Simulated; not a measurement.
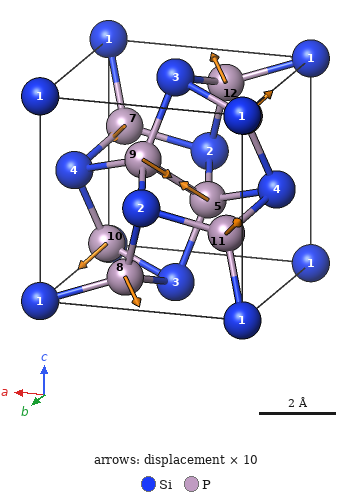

This is a relaxation of crystalline SiP$_{2}$ (built on the database_205 type) (coarse preliminary run). The starting structure is drawn; orange arrows show the displacements (the part carried along by the change of the cell is left out), 10 times their true length.

A ball-and-stick model of the cell of the calculation, seen from a free direction.

Case: structure reported for this formula (Pa-3, No. 205).

Computed with DFT PBE, scalar-relativistic, plane waves, PAW.

The input:
```yaml
crystal:
  lattice:
    - [5.682, 0.0, 0.0]
    - [0.0, 5.682, 0.0]
    - [0.0, 0.0, 5.682]
  atoms:
    - { symbol: Si, position: [0.0, 0.0, 0.0] }
    - { symbol: Si, position: [0.5, 0.0, 0.5] }
    - { symbol: Si, position: [0.5, 0.5, 0.0] }
    - { symbol: Si, position: [0.0, 0.5, 0.5] }
    - { symbol: P, position: [0.38, 0.38, 0.38] }
    - { symbol: P, position: [0.12, 0.62, 0.88] }
    - { symbol: P, position: [0.88, 0.12, 0.62] }
    - { symbol: P, position: [0.62, 0.88, 0.12] }
    - { symbol: P, position: [0.62, 0.62, 0.62] }
    - { symbol: P, position: [0.88, 0.38, 0.12] }
    - { symbol: P, position: [0.12, 0.88, 0.38] }
    - { symbol: P, position: [0.38, 0.12, 0.88] }
basis:
  ecutwfc: 420
kpoints:
  mp_grid: { grid: [4, 4, 4] }
hamiltonian:
  xc: pbe
scf:
  occupations: { method: gaussian, width: 0.1 }
  lower_state_search: "off"
output:
  forces: true
  stress: true
  eigenvalues: true
relax:
  adjacent_minimum: "off"
  f_tol: 0.04
  max_steps: 70
  cell: { stress_tol: 0.4 }
```

Run as
```bash
dft run input.yaml --threads 1 --pin off --max-ram 2560MiB --backend cpu --events-out ev --progress --plain --runs-dir out
```

Q: Atoms of which element are displaced furthest, and by how much?

A: Phosphorus: up to 0.11 Å, against 0.00 Å for silicon.

Q: What did the optimiser do to the structure, and how much energy did it gain?

A: The energy falls by 65.7 meV per atom in 3 accepted moves (4 points after the start). Largest force component: 0.88 eV/Å at the start, 0.01 eV/Å at the end. Pressure: 2.22 GPa at the start and −0.09 GPa at the end. The SCF was repeated once at an unchanged geometry on a basis and grid sized afresh for the cell, which shifted the energy by 0.1 meV per atom at most. The largest moves relative to the cell, 0.11 Å, are those of 8 atoms (P5, P6, P7, P8 and others). P10 goes along [1 1 −1]. Si stays in place. The volume changes by +3.3 %, with a = b = c 5.682 → 5.744 Å (+1.1 %). Among the contacts that change: P5–P9 2.362 → 2.173 Å, Si1–P10 2.365 → 2.414 Å. Bond angles that change, for instance: Si1–P12–P8 101.2° → 103.7°. The space group stays Pa-3 (No. 205).

Cost: the PBE cell relaxation behind this (12 atoms in its input) needed 55 s on one thread of Intel Xeon Platinum 8259CL (Skylake/Cascade Lake), with a peak memory of 0.48 GiB. The host was shared, and the program was a development build.
